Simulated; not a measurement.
Run report: TiNCl, geometry relaxation (part 3 of 3)

The same run, continued: TiNCl (Pmmn, 6 atoms in the cell); DFT PBEsol, scalar-relativistic, plane waves, PAW, no spin polarisation; cutoff 420 eV, 12×10×6 k-mesh, Gaussian smearing of 0.02 eV. The structure derives from an entry of the Crystallography Open Database.

Geometry of the input (Å; fractional positions):
```
3.2368  0.0000  0.0000
0.0000  3.9240  0.0000
0.0000  0.0000  8.0513
Ti 0.0000  0.5000  0.0938
Ti 0.5000  0.0000  0.9062
N  0.5000  0.5000  0.9515
N  0.0000  0.0000  0.0485
Cl 0.5000  0.5000  0.3196
Cl 0.0000  0.0000  0.6804
```

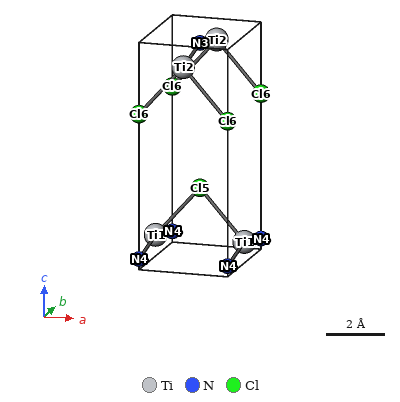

Fig. 1: The geometry at step 6 of the log (ball-and-stick view of the cell of the calculation, seen slightly off an axis; atoms are numbered from 1 in the order of the input).

```
basis re-selected at this cell: Δ(F+E_penalty+E_count) = -1.194e-3 eV, ΔP = +0.008 GPa vs the last step (what re-selecting the basis moved, of the pressure what is left beyond the Pulay correction that the steps carried, after the strain that the cell walked since its last selection, with what the two solves' SCF thresholds leave and, on support functions, any second-order correction that the steps lacked; it is no measure of the basis error at this ecutwfc). This SCF's stress stands 4.21e-2 GPa from its target on what of the cell is left free (relax.cell.stress_tol is 5.00e-2 GPa) and its largest allowed force component is 1.89e-3 eV/Å (relax.f_tol is 5.00e-3 eV/Å): within both
SCF converged after 5 iterations
Free energy (F): -7836.180786 eV
Harris-Foulkes:  -7836.180786 eV  (|F-HF|=1.55e-10)
Internal energy: -7836.180786 eV  (E = F + TS)
E sigma→0 (E₀):  -7836.180786 eV
Fermi energy:    6.167036 eV
--- Per-component energies (eV) ---
  E_band       = -534.494564
  E_kinetic    = 1128.677980
  E_local      = -5728.402093  (includes V_loc(G=0)·N_el)
  E_nonlocal   = 160.798210
  E_hartree    = 2456.483069
  E_xc         = -526.487918
  E_vxc        = -640.522504  (∫ρ·V_xc dr)
  E_paw        = -3569.654607  (= ΣΔE_a)
  E_vpaw       = -368.013237  (= ΣTr[D̂ρ^β])
  E_aug_tail   = 0.000671  (compensation charges beyond the density's cutoff)
  E_ewald      = -1758.087928
  E_core_change = 0.491830  (= ΣΔE_core)
  E_smearing   = -0.000000  (= −TS)
  E_closure    = 0.000000  (closes the sum)
  Σ components = -7836.180786   (vs F -7836.180786, Δ=0.00e0)
--- Forces (eV/Å), atoms counted from 1 ---
  atom   1  Ti     0.00000000     0.00000000     0.00036876
  atom   2  Ti     0.00000000     0.00000000    -0.00036876
  atom   3  N      0.00000000     0.00000000    -0.00040421
  atom   4  N      0.00000000     0.00000000     0.00040421
  atom   5  Cl     0.00000000     0.00000000     0.00189120
  atom   6  Cl     0.00000000     0.00000000    -0.00189120
  max |Σ_I F_I| component: 2.17e-19 eV/Å
--- Stress (GPa, compression-positive) ---
       -0.001526       0.000000       0.000000
        0.000000       0.004720       0.000000
        0.000000       0.000000       0.042091
  P = ⅓ Tr σ = 0.0151 GPa (0.151 kbar)
--- Band table (eV; the first three rows and the last of 168) ---
  k-point 0: bands = ["-51.1228", "-51.0419", "-27.5997", "-27.5949", "-27.4558", "-27.4373", "-27.3167", "-27.2899", "-9.4716", "-8.9344", "-8.2787", "-7.3814", "0.7843", "1.3852", "1.6784", "1.8244", "2.9041", "3.1786", "3.4519", "3.5270", "3.9925", "4.0975", "5.0239", "5.9024", "6.4318", "7.6935", "8.0120", "8.2240", "8.2701", "8.8321"]
  k-point 1: bands = ["-51.1228", "-51.0419", "-27.5997", "-27.5949", "-27.4558", "-27.4373", "-27.3167", "-27.2899", "-9.4600", "-8.9601", "-8.2634", "-7.3819", "0.7342", "1.3852", "1.7589", "1.8251", "2.8989", "3.2056", "3.4246", "3.5562", "3.9156", "4.1132", "5.0109", "5.9022", "6.4318", "7.6931", "7.9982", "8.2175", "8.2701", "8.8447"]
  k-point 2: bands = ["-51.1228", "-51.0419", "-27.5997", "-27.5949", "-27.4558", "-27.4373", "-27.3167", "-27.2899", "-9.4336", "-9.0123", "-8.2349", "-7.3828", "0.6510", "1.3853", "1.8263", "1.9062", "2.8885", "3.2982", "3.3914", "3.5932", "3.7210", "4.1457", "4.9835", "5.9023", "6.4318", "7.6922", "7.9720", "8.2062", "8.2700", "8.8687"]
  k-point 167: bands = ["-51.0670", "-51.0670", "-27.7142", "-27.7142", "-27.4835", "-27.4835", "-27.3327", "-27.3327", "-8.4328", "-8.4328", "-7.0994", "-7.0994", "0.1696", "0.1696", "1.5462", "1.5462", "2.5123", "2.5123", "2.5993", "2.5993", "3.4388", "3.4388", "3.8085", "3.8085", "7.9256", "7.9256", "8.1126", "8.1126", "8.9550", "8.9550"]
--- Relaxed structure (8 steps of the walk, 8 accepted, 2 SCFs on fresh bases) ---
  F+E_penalty+E_count = -7836.18078606 eV   max|allowed force component| = 1.891e-3 eV/Å   (the final SCF, on the basis selected at the relaxed cell)
  cell:  # Å, volume = 104.9033 Å³
    - [3.234649143884193, 0.0, 0.0]
    - [0.0, 3.9226853398646315, 0.0]
    - [0.0, 0.0, 8.267582005372475]
  atoms:
    - { symbol: Ti, position: [3.0990055532633886e-37, 0.49999999999999994, 0.09201870151882319] }
    - { symbol: Ti, position: [0.5, 8.006682475080159e-90, 0.9079812984811768] }
    - { symbol: N, position: [0.5, 0.49999999999999994, 0.9535205868360839] }
    - { symbol: N, position: [2.169303887284371e-36, 8.006682475080159e-90, 0.04647941316391622] }
    - { symbol: Cl, position: [0.5, 0.49999999999999994, 0.31240037680092103] }
    - { symbol: Cl, position: [-1.5495027766316936e-36, -2.402004742524048e-89, 0.6875996231990789] }
```

Trajectory as extended XYZ (Å, eV, eV/Å), 10 frames, from step=1 to step=10:
```
6
Lattice="3.2368 0.0000 0.0000 0.0000 3.9240 0.0000 0.0000 0.0000 8.0513" Properties=species:S:1:pos:R:3:forces:R:3 step=1 energy=-7836.17841 pressure_GPa=0.20
Ti    0.0000    1.9620    0.7555    0.0000   0.0000   0.0259
Ti    1.6184    0.0000    7.2959    0.0000   0.0000  -0.0259
N     1.6184    1.9620    7.6611    0.0000   0.0000   0.0330
N     0.0000    0.0000    0.3903    0.0000   0.0000  -0.0330
Cl    1.6184    1.9620    2.5735    0.0000   0.0000   0.0284
Cl    0.0000    0.0000    5.4778    0.0000   0.0000  -0.0284
6
Lattice="3.2323 0.0000 0.0000 0.0000 3.9236 0.0000 0.0000 0.0000 8.0970" Properties=species:S:1:pos:R:3:forces:R:3 step=2 energy=-7836.17892 pressure_GPa=0.04
Ti    0.0000    1.9618    0.7602    0.0000   0.0000  -0.0004
Ti    1.6162    0.0000    7.3368    0.0000   0.0000   0.0004
N     1.6162    1.9618    7.7088    0.0000   0.0000   0.0275
N     0.0000    0.0000    0.3882    0.0000   0.0000  -0.0275
Cl    1.6162    1.9618    2.5828    0.0000   0.0000  -0.0135
Cl    0.0000    0.0000    5.5142    0.0000   0.0000   0.0135
6
Lattice="3.2343 0.0000 0.0000 0.0000 3.9235 0.0000 0.0000 0.0000 8.1539" Properties=species:S:1:pos:R:3:forces:R:3 step=3 energy=-7836.17856 pressure_GPa=-0.05
Ti    0.0000    1.9617    0.7614    0.0000   0.0000  -0.0169
Ti    1.6171    0.0000    7.3925    0.0000   0.0000   0.0169
N     1.6171    1.9617    7.7690    0.0000   0.0000   0.0068
N     0.0000    0.0000    0.3849    0.0000   0.0000  -0.0068
Cl    1.6171    1.9617    2.5835    0.0000   0.0000  -0.0058
Cl    0.0000    0.0000    5.5704    0.0000   0.0000   0.0058
6
Lattice="3.2337 0.0000 0.0000 0.0000 3.9219 0.0000 0.0000 0.0000 8.1832" Properties=species:S:1:pos:R:3:forces:R:3 step=4 energy=-7836.17825 pressure_GPa=0.10
Ti    0.0000    1.9610    0.7599    0.0000   0.0000   0.0330
Ti    1.6169    0.0000    7.4233    0.0000   0.0000  -0.0330
N     1.6169    1.9610    7.7998    0.0000   0.0000  -0.0163
N     0.0000    0.0000    0.3834    0.0000   0.0000   0.0163
Cl    1.6169    1.9610    2.5829    0.0000   0.0000  -0.0078
Cl    0.0000    0.0000    5.6003    0.0000   0.0000   0.0078
6
Lattice="3.2347 0.0000 0.0000 0.0000 3.9228 0.0000 0.0000 0.0000 8.1881" Properties=species:S:1:pos:R:3:forces:R:3 step=5 energy=-7836.17818 pressure_GPa=0.00
Ti    0.0000    1.9614    0.7607    0.0000   0.0000   0.0024
Ti    1.6173    0.0000    7.4274    0.0000   0.0000  -0.0024
N     1.6173    1.9614    7.8044    0.0000   0.0000  -0.0065
N     0.0000    0.0000    0.3837    0.0000   0.0000   0.0065
Cl    1.6173    1.9614    2.5828    0.0000   0.0000  -0.0013
Cl    0.0000    0.0000    5.6054    0.0000   0.0000   0.0013
6
Lattice="3.2344 0.0000 0.0000 0.0000 3.9228 0.0000 0.0000 0.0000 8.1936" Properties=species:S:1:pos:R:3:forces:R:3 step=6 energy=-7836.17812 pressure_GPa=0.00
Ti    0.0000    1.9614    0.7607    0.0000   0.0000   0.0000
Ti    1.6172    0.0000    7.4330    0.0000   0.0000   0.0000
N     1.6172    1.9614    7.8091    0.0000   0.0000   0.0003
N     0.0000    0.0000    0.3845    0.0000   0.0000  -0.0003
Cl    1.6172    1.9614    2.5826    0.0000   0.0000  -0.0002
Cl    0.0000    0.0000    5.6110    0.0000   0.0000   0.0002
6
Lattice="3.2344 0.0000 0.0000 0.0000 3.9228 0.0000 0.0000 0.0000 8.1936" Properties=species:S:1:pos:R:3:forces:R:3 step=7 energy=-7836.18050 pressure_GPa=0.04
Ti    0.0000    1.9614    0.7607    0.0000   0.0000  -0.0001
Ti    1.6172    0.0000    7.4330    0.0000   0.0000   0.0001
N     1.6172    1.9614    7.8091    0.0000   0.0000   0.0004
N     0.0000    0.0000    0.3845    0.0000   0.0000  -0.0004
Cl    1.6172    1.9614    2.5826    0.0000   0.0000  -0.0003
Cl    0.0000    0.0000    5.6110    0.0000   0.0000   0.0003
6
Lattice="3.2344 0.0000 0.0000 0.0000 3.9227 0.0000 0.0000 0.0000 8.2357" Properties=species:S:1:pos:R:3:forces:R:3 step=8 energy=-7836.18005 pressure_GPa=0.01
Ti    0.0000    1.9614    0.7609    0.0000   0.0000  -0.0004
Ti    1.6172    0.0000    7.4748    0.0000   0.0000   0.0004
N     1.6172    1.9614    7.8513    0.0000   0.0000   0.0002
N     0.0000    0.0000    0.3844    0.0000   0.0000  -0.0002
Cl    1.6172    1.9614    2.5831    0.0000   0.0000  -0.0009
Cl    0.0000    0.0000    5.6526    0.0000   0.0000   0.0009
6
Lattice="3.2346 0.0000 0.0000 0.0000 3.9227 0.0000 0.0000 0.0000 8.2676" Properties=species:S:1:pos:R:3:forces:R:3 step=9 energy=-7836.17959 pressure_GPa=0.01
Ti    0.0000    1.9613    0.7608    0.0000   0.0000   0.0004
Ti    1.6173    0.0000    7.5068    0.0000   0.0000  -0.0004
N     1.6173    1.9613    7.8833    0.0000   0.0000  -0.0005
N     0.0000    0.0000    0.3843    0.0000   0.0000   0.0005
Cl    1.6173    1.9613    2.5828    0.0000   0.0000   0.0019
Cl    0.0000    0.0000    5.6848    0.0000   0.0000  -0.0019
6
Lattice="3.2346 0.0000 0.0000 0.0000 3.9227 0.0000 0.0000 0.0000 8.2676" Properties=species:S:1:pos:R:3:forces:R:3 step=10 energy=-7836.18079 pressure_GPa=0.02
Ti    0.0000    1.9613    0.7608    0.0000   0.0000   0.0004
Ti    1.6173    0.0000    7.5068    0.0000   0.0000  -0.0004
N     1.6173    1.9613    7.8833    0.0000   0.0000  -0.0004
N     0.0000    0.0000    0.3843    0.0000   0.0000   0.0004
Cl    1.6173    1.9613    2.5828    0.0000   0.0000   0.0019
Cl    0.0000    0.0000    5.6848    0.0000   0.0000  -0.0019
```

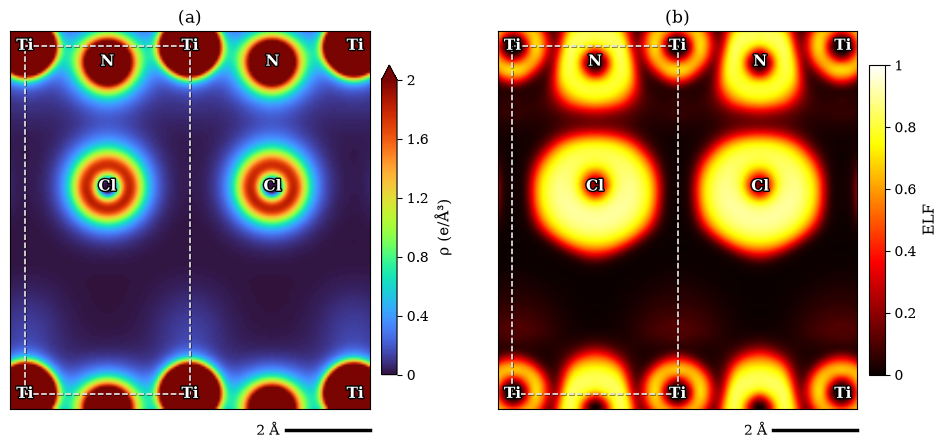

Fig. 2: (a) valence charge density (pseudo); (b) ELF on the (100) plane of the conventional cell. Ti–N (2.00 Å): the density is about 0.7 e/Å³ at the midpoint; the ELF is about 0.25 at the midpoint. Away from the nuclei the density in this plane falls to 0.005 e/Å³ at its lowest. The strong features right at Ti lie inside the PAW spheres (semicore, d or f shells) and say nothing about bonding. The fields are those of the smooth PAW valence density.

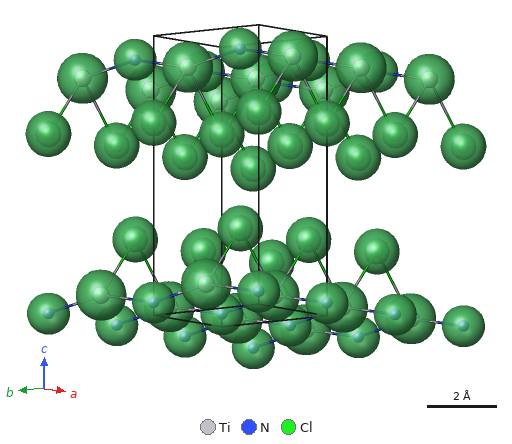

Fig. 3: Isosurface of the valence electron density at 1.5 e/Å³ (green), seen at an oblique angle. Sticks mark near contacts. The outline is the cell set on symmetry axes. At this value the density breaks into separate islands; it holds about 50 % of the electrons treated as valence (semicore included). It is pinched off along the Ti–N (1.98 Å) and Ti–Cl (2.44 Å) contacts. On the grid the lowest density along these lines, outside the cores, is 0.74 e/Å³ (Ti–N, 1.98 Å) and 0.4 e/Å³ (Ti–Cl, 2.44 Å).

Cost: a run of the PBEsol cell relaxation behind this (6 atoms in its input) took 82 s of wall time on 2 threads of Intel Xeon 6975P-C (Granite Rapids), with a peak memory of 0.73 GiB. Launch command: `dft run input.yaml --threads 2 --pin off --max-ram 5120MiB --backend cpu --events-out ev --progress --plain --runs-dir out`. The host was shared with other jobs. The program was a development build.
